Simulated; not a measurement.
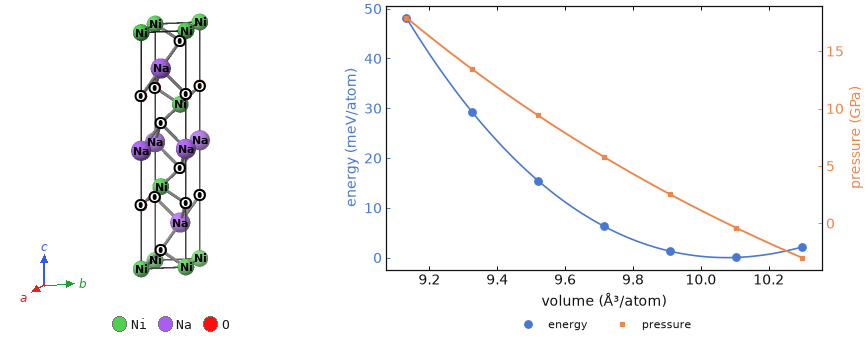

The picture above shows the energy and pressure against volume for NaNiO₂, space group R-3m (No. 166). The conventional cell is drawn beside the plot.

Cell as given: a = 5.445 Å, b = 5.445 Å, c = 5.445 Å, α = 31.38°, β = 31.38°, γ = 31.38°; 4 atoms.

Computed with an electronic-structure code: plane-wave DFT, collinear spins; energies at scaled volumes of the given cell, shape and fractions fixed, counted from the fit's minimum, third-order Birch-Murnaghan fit. Level: PBE, collinear spin.

```
       setting        value
        k mesh     10×10×10
   occupations  Fermi–Dirac
smearing width      0.05 eV
    potentials   built-in PAW
   wave cutoff       420 eV
density cutoff      1680 eV
```

**How stiff is the solid, and where is its volume at rest?**

A third-order Birch–Murnaghan fit gives V0 = 10.08 Å³/atom, B0 = 145 GPa and B′ = 4.6.

**What does the pressure do across the range?**

It falls from 17.93 GPa at volume 9.13 Å³/atom to −2.99 GPa at 10.30 Å³/atom, and changes sign near 10.08 Å³/atom.

Note: the atomic fractions, and in a volume scan the shape, are frozen while scaling, which makes layered, chain and framework solids too stiff.

Timing: a run of the PBE equation of state behind this (4 atoms in its input) took 2.1 min (wall time) on one thread of Intel Xeon at 2.3 GHz. The host was shared, and the program was a development build.
